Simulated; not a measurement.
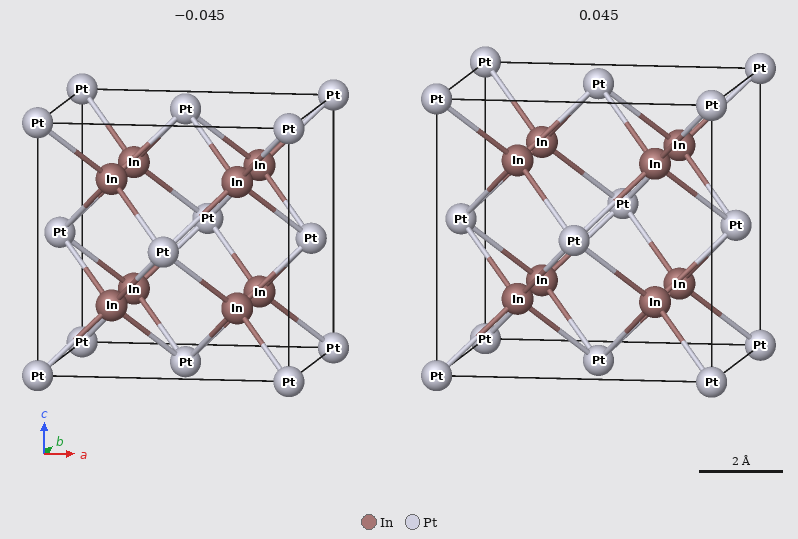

Crystalline In2Pt (set up in Fm-3m), under equal strain along all axes (cell held, atoms fixed by symmetry), with energies (extrapolated to zero smearing) counted from the relaxed crystal, which is the row at zero. The picture shows the first and the last member. The picture is a ball-and-stick view of the conventional cell (2 times the calculation's cell), seen slightly off an axis. Lengths and directions refer to the drawn axes.

Computed with an electronic-structure code: DFT PBE, scalar-relativistic, plane waves, PAW. Set-up: plane-wave cutoff 420 eV; k-point mesh 8 × 8 × 6; occupations gaussian; smearing width 0.1 eV; no spin polarisation.

```json
{"strain": "−0.045", "energy (meV/atom)": "143.63", "a (Å)": "6.185"}
{"strain": "−0.03", "energy (meV/atom)": "59.55", "a (Å)": "6.282"}
{"strain": "−0.015", "energy (meV/atom)": "?", "a (Å)": "?"}
{"strain": "0.0", "energy (meV/atom)": "0.00", "a (Å)": "6.477"}
{"strain": "0.015", "energy (meV/atom)": "12.00", "a (Å)": "6.574"}
{"strain": "0.03", "energy (meV/atom)": "44.71", "a (Å)": "6.671"}
{"strain": "0.045", "energy (meV/atom)": "94.21", "a (Å)": "6.768"}
```

Q: One row is withheld. What does the calculation give there?

A: A parabola through three neighbouring rows (−0.045, −0.03, 0.0) gives, with Lagrange weights, (−0.3333)(143.63) + (1.0000)(59.55) + (0.3333)(0.00) = 11.68 meV/atom. The calculation gives 13.88 meV/atom (a = 6.380 Å). The estimate is 2.20 meV/atom too low. From the first member to the last: In–Pt 2.678 → 2.931 Å.

The whole series:

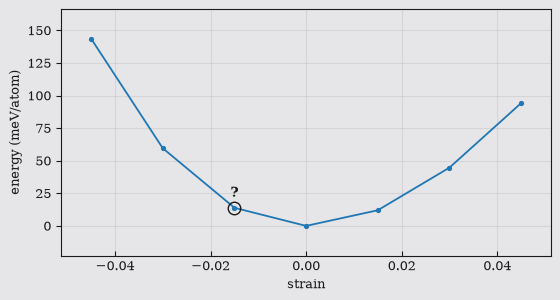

Time and hardware: 7 of the runs behind this (PBE single point; inputs of 6 atoms) needed 16 to 30 s of wall time each (median 19 s), on one thread (processor not recorded). The program was a development build.
